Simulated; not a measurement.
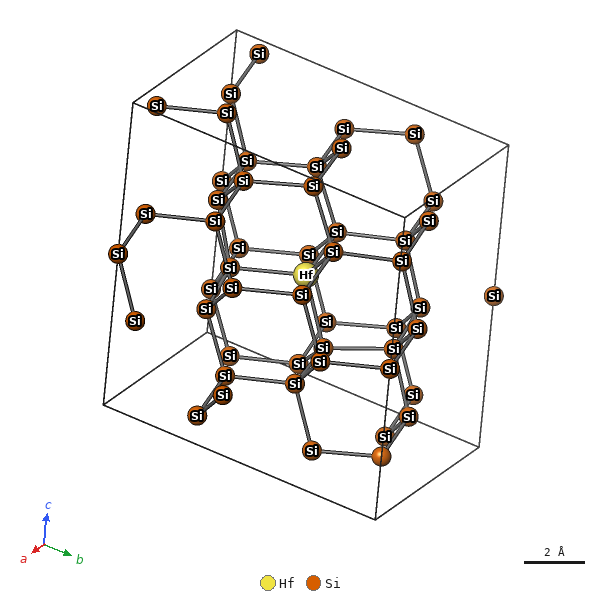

View slightly off an axis, drawn as a ball-and-stick model. The frame is the supercell; atoms at its boundary are shown with their periodic copies. The host is Si, in a cell of 40 sites, and the cell is neutral.

### Describe the defect.

Hafnium on a silicon site (a substitutional impurity). It is bonded to four Si in a tetrahedral arrangement at about 2.6 Å.

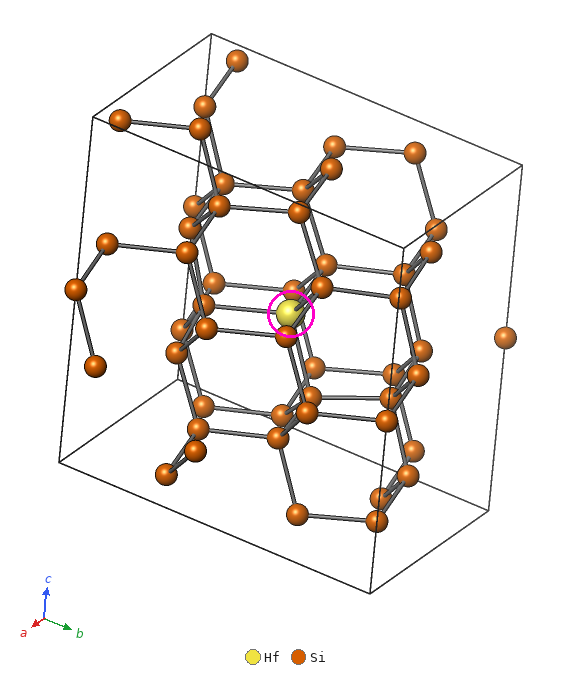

The same cell with a ring at the defect's site.

The atoms were relaxed in the host's cell with the program, DFT PBE, scalar-relativistic, plane waves, PAW.

Cost: a run of the PBE relaxation behind this (40 atoms in its input) took 24 s on 4 threads of Arm Neoverse N1, with a peak memory of 0.79 GiB. The machine was shared with other jobs. The program was a development build.
